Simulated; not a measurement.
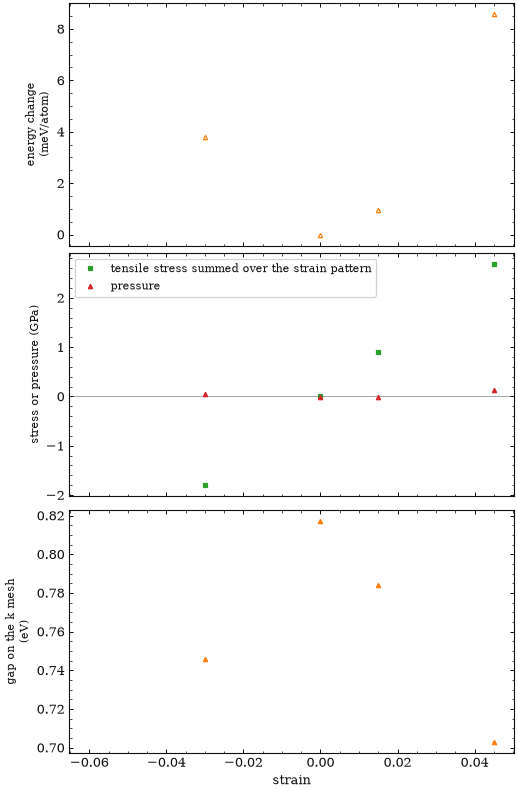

Plotted: energy change, tensile stress summed over the strain pattern, pressure and gap on the k mesh against strain for AlGaAs₂, space group R3m (No. 160).

Structure:
```xyz
4
Lattice="2.0043 1.1572 6.5443 -2.0043 1.1572 6.5443 0.0000 -2.3143 6.5443" Properties=species:S:1:pos:R:3 pbc="T T T"
Al    0.0000    0.0000   19.6284
Ga    0.0000    0.0000    9.8191
As    0.0000    0.0000    2.4541
As    0.0000    0.0000   12.2724
```

Method: homogeneous strain of a crystal along one Voigt pattern with engineering shear, fractional coordinates fixed, by plane-wave density functional theory with PAW datasets, free energies less that of the undisturbed cell, pressure positive in compression; scalar-relativistic. Level: PBEsol, no spin polarisation.

wave cutoff 420 eV; k mesh 12×12×12; occupations Gaussian; smearing width 0.05 eV; k shift (0, 0, 0) (mesh steps); start relaxed; strain pattern (0, 0, 0, 0, 0, 1) (xx yy zz yz xz xy with engineering shear).

The point at strain −0.060 is left out of the plot. What does the calculation give there?

```tsv
strain	energy change (meV/atom)	tensile stress summed over the strain pattern (GPa)	pressure (GPa)	gap on the k mesh (eV)
-0.060	15.28	-3.583	0.233	0.656
```

Run times: 5 of the runs behind this (PBEsol single point; inputs of 4 atoms) took 14 to 64 s of wall time each (median 64 s), on one thread of AMD EPYC 9R45 (Zen 5). Launch command: `dft run input.yaml --threads 1 --pin off --max-ram 2560MiB --backend cpu --events-out ev --progress --plain --runs-dir out`. The hosts were shared, so the times are rough. The program was a development build.
